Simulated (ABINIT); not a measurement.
# TiTe2 (P-3m1) in ABINIT: convergence with k mesh

Aim: find how far k mesh must go before the results for TiTe2 settle, at LDA. This setting moves, with any that are tied to it; all else stays.

Program: ABINIT 10.8.3 (patched build). These are calculated values, not measurements. Logs are shortened: lines on timing, memory, paths and dates and some standing lists are left out, and cuts for length are marked. The log counts tension as positive stress, the text compression.

### Step 1. Starting point

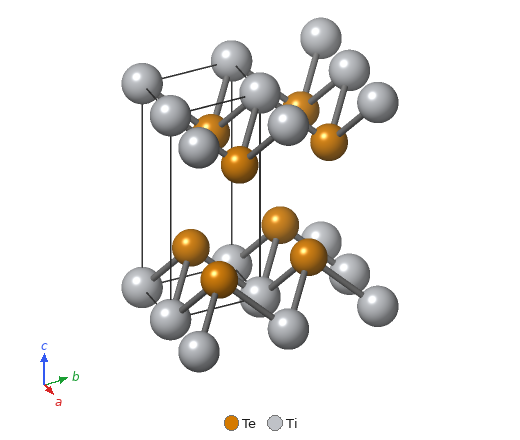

The structure, seen slightly off an axis (tellurium orange, titanium light grey).

### Step 2. With k mesh 2 × 2 × 1

run.abi

```
# Pseudopotentials
pp_dirpath "./"
pseudos "Te.LDA_PW-JTH.xml, Ti.LDA_PW-JTH.xml"

# Structure
acell 3.777 3.777 6.498 Angstrom
rprim
     1.0000000000     0.0000000000     0.0000000000
    -0.5000000000     0.8660254038     0.0000000000
     0.0000000000     0.0000000000     1.0000000000
ntypat 2
znucl 52 22
natom 3
typat 1 1 2
xred
     0.3333333333     0.6666666667     0.7372000000
     0.6666666667     0.3333333333     0.2628000000
     0.0000000000     0.0000000000     0.0000000000

# Plane-wave basis
ecut 408.170794 eV
pawecutdg 30.0

# k points
kptopt 1
ngkpt 2 2 1
nshiftk 1
shiftk 0.0 0.0 0.0

# Exchange and correlation
ixc 7

# Bands and occupations
nband 16
occopt 3
tsmear 0.05 eV

# SCF cycle
nstep 100
tolvrs 1.0e-9

# Output
iomode 3
prtwf 0
prtden 0
prteig 0
prtebands 0
enunit 1
prtvol 2
```

Potentials or basis: JTH PAW LDA v2.0.

On the command line:

```
> abinit run.abi > log 2>&1
```

Run time: 3 s. Hardware: 1 thread of Arm Neoverse V1, shared host; peak memory 0.08 GiB.

It converged, with:

* Free energy: -2057.9669 eV
* Pressure: -4.4 GPa
* Largest force: 0.225 eV/Å
* Band gap on the k mesh: none (metal or under the smearing width)
* Valence electrons inside the program's atomic spheres: Te 3.14; Ti 10.18

### Step 3. With k mesh 4 × 4 × 2

Changes to run.abi since step 2:

```diff
@@ -25,3 +25,3 @@
 kptopt 1
-ngkpt 2 2 1
+ngkpt 4 4 2
 nshiftk 1
```

Potentials or basis: JTH PAW LDA v2.0.

On the command line:

```
> abinit run.abi > log 2>&1
```

It took 7.3 s on 1 thread of Arm Neoverse V1, shared host; peak memory 0.08 GiB.

Results (log left out):

```yaml
Free_energy: -2058.8637 eV
Pressure: -3.8 GPa
Largest_force: 0.303 eV/Å
Band_gap_on_the_k_mesh: none (metal or under the smearing width)
Valence_electrons_inside_the_program's_atomic_spheres: Te 3.17; Ti 10.10
```

### Step 4. With k mesh 5 × 5 × 2

Changes to run.abi since step 3:

```diff
@@ -25,3 +25,3 @@
 kptopt 1
-ngkpt 4 4 2
+ngkpt 5 5 2
 nshiftk 1
```

On the command line:

```
> abinit run.abi > log 2>&1
```

Run time: 9.8 s. Hardware: 1 thread of Arm Neoverse V1, shared host; peak memory 0.08 GiB.

It converged, with:

```yaml
Free_energy: -2058.8787 eV
Pressure: -3.8 GPa
Largest_force: 0.350 eV/Å
Band_gap_on_the_k_mesh: none (metal or under the smearing width)
Valence_electrons_inside_the_program's_atomic_spheres: Te 3.17; Ti 10.10
```

### Step 5. With k mesh 6 × 6 × 3

Changes to run.abi since step 4:

```diff
@@ -25,3 +25,3 @@
 kptopt 1
-ngkpt 5 5 2
+ngkpt 6 6 3
 nshiftk 1
```

On the command line:

```
> abinit run.abi > log 2>&1
```

Wall time 16 s (1 thread of Arm Neoverse V1, shared host); peak memory 0.09 GiB.

It converged, with:

```yaml
Free_energy: -2058.9159 eV
Pressure: -4.0 GPa
Largest_force: 0.351 eV/Å
Band_gap_on_the_k_mesh: none (metal or under the smearing width)
Valence_electrons_inside_the_program's_atomic_spheres: Te 3.16; Ti 10.11
```

### Step 6. With k mesh 7 × 7 × 4

Changes to run.abi since step 5:

```diff
@@ -25,3 +25,3 @@
 kptopt 1
-ngkpt 6 6 3
+ngkpt 7 7 4
 nshiftk 1
```

Potentials or basis: JTH PAW LDA v2.0.

On the command line:

```
> abinit run.abi > log 2>&1
```

It took 25 s on 1 thread of Arm Neoverse V1, shared host; peak memory 0.1 GiB.

It converged, with:

```
Free energy                                           : -2058.9233 eV
Pressure                                              : -3.9 GPa
Largest force                                         : 0.309 eV/Å
Band gap on the k mesh                                : none (metal or under the smearing width)
Valence electrons inside the program's atomic spheres : Te 3.17; Ti 10.10
```

### Step 7. With k mesh 8 × 8 × 4

Changes to run.abi since step 6:

```diff
@@ -25,3 +25,3 @@
 kptopt 1
-ngkpt 7 7 4
+ngkpt 8 8 4
 nshiftk 1
@@ -48,2 +48 @@
 enunit 1
-prtvol 2
```

On the command line:

```
> abinit run.abi > log 2>&1
```

Wall time 30 s (1 thread of Arm Neoverse V1, shared host); peak memory 0.1 GiB.

The run converged. Its results:

- Free energy: -2058.9244 eV
- Pressure: -3.9 GPa
- Largest force: 0.285 eV/Å
- Band gap on the k mesh: none (metal or under the smearing width)
- Valence electrons inside the program's atomic spheres: Te 3.17; Ti 10.10

### Step 8. With k mesh 10 × 10 × 5

Changes to run.abi since step 7:

```diff
@@ -25,3 +25,3 @@
 kptopt 1
-ngkpt 8 8 4
+ngkpt 10 10 5
 nshiftk 1
```

On the command line:

```
> abinit run.abi > log 2>&1
```

Run time: 50 s. Hardware: 1 thread of Arm Neoverse V1, shared host; peak memory 0.12 GiB.

The run converged. Its results:

```yaml
Free_energy: -2058.9225 eV
Pressure: -3.9 GPa
Largest_force: 0.270 eV/Å
Band_gap_on_the_k_mesh: none (metal or under the smearing width)
Valence_electrons_inside_the_program's_atomic_spheres: Te 3.17; Ti 10.11
```

### Step 9. With k mesh 12 × 12 × 6

Changes to run.abi since step 8:

```diff
@@ -25,3 +25,3 @@
 kptopt 1
-ngkpt 10 10 5
+ngkpt 12 12 6
 nshiftk 1
```

Potentials or basis: JTH PAW LDA v2.0.

On the command line:

```
> abinit run.abi > log 2>&1
```

run.abo:

```text
.Version 10.8.3 of ABINIT
 Symmetries : space group P-3 m 1 (#164); Bravais hP (primitive hexag.)
================================================================================
 Values of the parameters that define the memory need of the present run
     intxc =       0    ionmov =       0      iscf =      17    lmnmax =      18
     lnmax =       6     mgfft =      45  mpssoang =       3    mqgrid =    3028
     natom =       3  nloc_mem =       2    nspden =       1   nspinor =       1
    nsppol =       1      nsym =      12    n1xccc =       1    ntypat =       2
    occopt =       3   xclevel =       1
       mpw =        1527          nfft =       32805          nkpt =         100
 PAW method is used; the additional fine FFT grid is defined by:
   mgfftf=        64    nfftf =     82944
================================================================================
================================================================================

--------------------------------------------------------------------------------
------------- Echo of variables that govern the present computation ------------
--------------------------------------------------------------------------------
 -outvars: echo values of preprocessed input variables --------
            acell      7.1374955776E+00  7.1374955776E+00  1.2279440366E+01 Bohr
              amu      1.27600000E+02  4.78800000E+01
             ecut      1.50000000E+01 Hartree
           enunit           1
                       outvar_i_n : Printing only first  50 k-points.
              ixc           7
                       outvar_i_n : Printing only first  50 k-points.
         kptrlatt       12    0    0      0   12    0      0    0    6
          kptrlen      7.36766422E+01
            natom           3
            nband          16
            ngfft          27      27      45
          ngfftdg          36      36      64
             nkpt         100
            nstep         100
             nsym          12
           ntypat           2
                       prtocc : prtvol=0, do not print more k-points.
[... 200 lines left out ...]
total_energy        : -7.56639207943369E+01
total_energy_eV     : -2.05892017362001E+03
...

--- !EnergyTermsDC
iteration_state     : {dtset: 1, }
comment             : '"Double-counting" decomposition of free energy'
band_energy         : -1.82220839102807E+01
Ewald energy        : -4.64522503425851E+01
psp_core            :  1.07632530948461E+01
xc_dc               : -2.51283759592810E+01
PAW spherical_terms :  3.37592004121366E+00
internal            : -7.56635370760871E+01
'-kT*entropy'       : -3.89682115885800E-04
total_energy_dc     : -7.56639267582030E+01
total_energy_dc_eV  : -2.05892033590508E+03
...

--- !EnergyTermsWithPAWCore
iteration_state     : {dtset: 1, }
comment             : 'Components of total free energy, including PAW core contributions'
Total energy        : -1.44300539957057E+04
Total energy DC     : -1.44300540016695E+04
Total energy (eV)   : -3.92661772827509E+05
Total energy DC (eV): -3.92661772989794E+05
...

 Cartesian components of stress tensor (hartree/bohr^3)
  sigma(1 1)=  1.39389815E-04  sigma(3 2)=  0.00000000E+00
  sigma(2 2)=  1.39389815E-04  sigma(3 1)=  0.00000000E+00
  sigma(3 3)=  1.21036577E-04  sigma(2 1)=  0.00000000E+00

-Cartesian components of stress tensor (GPa)         [Pressure= -3.9210E+00 GPa]
- sigma(1 1)=  4.10098995E+00  sigma(3 2)=  0.00000000E+00
- sigma(2 2)=  4.10098993E+00  sigma(3 1)=  0.00000000E+00
- sigma(3 3)=  3.56101905E+00  sigma(2 1)=  0.00000000E+00

== END DATASET(S) ==============================================================
================================================================================

 -outvars: echo values of variables after computation  --------
            acell      7.1374955776E+00  7.1374955776E+00  1.2279440366E+01 Bohr
           etotal     -7.5663926758E+01
            fcart      5.0300467326E-29  2.9040988350E-29  5.2385938507E-03
                      -2.5150233663E-29 -1.4520494175E-29 -5.2385938507E-03
                      -2.5150233663E-29 -1.4520494175E-29 -0.0000000000E+00
            rprim      1.0000000000E+00  0.0000000000E+00  0.0000000000E+00
                      -5.0000000000E-01  8.6602540380E-01  0.0000000000E+00
                       0.0000000000E+00  0.0000000000E+00  1.0000000000E+00
           strten      1.3938981533E-04  1.3938981461E-04  1.2103657722E-04
                       0.0000000000E+00  0.0000000000E+00  0.0000000000E+00
           xangst     -3.0489042870E-16  2.1806519668E+00  4.7903256000E+00
                       1.8885000000E+00  1.0903259834E+00  1.7076744000E+00
                       0.0000000000E+00  0.0000000000E+00  0.0000000000E+00
             xred      3.3333333333E-01  6.6666666667E-01  7.3720000000E-01
                       6.6666666667E-01  3.3333333333E-01  2.6280000000E-01
                       0.0000000000E+00  0.0000000000E+00  0.0000000000E+00
 Calculation completed.
```

Wall time 84 s (1 thread of Arm Neoverse V1, shared host); peak memory 0.16 GiB.

What came out:

```
Free energy                                           : -2058.9203 eV
Pressure                                              : -3.9 GPa
Largest force                                         : 0.269 eV/Å
Band gap on the k mesh                                : none (metal or under the smearing width)
Valence electrons inside the program's atomic spheres : Te 3.17; Ti 10.11
```

### Step 10. Result

```
     k mesh  energy less the tightest run, at zero smearing (meV/atom)  pressure (GPa)  largest force (eV/Å)  SCF cycles  CPU time (s)  peak memory (GiB)
  2 × 2 × 1                                                     322.37           -4.36                 0.225          14           2.9               0.08
  4 × 4 × 2                                                      18.87           -3.82                 0.303          13           7.2               0.08
  5 × 5 × 2                                                      14.94           -3.79                 0.350          13           9.8               0.08
  6 × 6 × 3                                                       1.57           -4.03                 0.351          13            16               0.09
  7 × 7 × 4                                                      -0.88           -3.94                 0.309          13            25                0.1
  8 × 8 × 4                                                      -1.14           -3.93                 0.285          13            30                0.1
10 × 10 × 5                                                      -0.62           -3.93                 0.270          13            50               0.12
12 × 12 × 6                                                       0.00           -3.92                 0.269          13            84               0.16
```

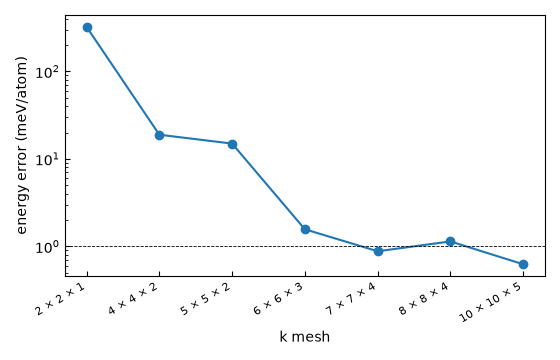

Size of the energy error against the tightest run, which is left out; errors under 0.01 meV/atom are drawn at 0.01, and the dashed line marks 1 meV/atom.

Against the tightest run, the energy stays within 1 meV/atom from 10 × 10 × 5 on; the pressure stays within 0.1 GPa from 7 × 7 × 4 on; the largest force stays within 0.005 eV/Å from 10 × 10 × 5 on. Meshes of other sizes hit other points, so gaps and Fermi surfaces needn't settle smoothly. The tightest run that finished is the yardstick and may itself not be fully converged.
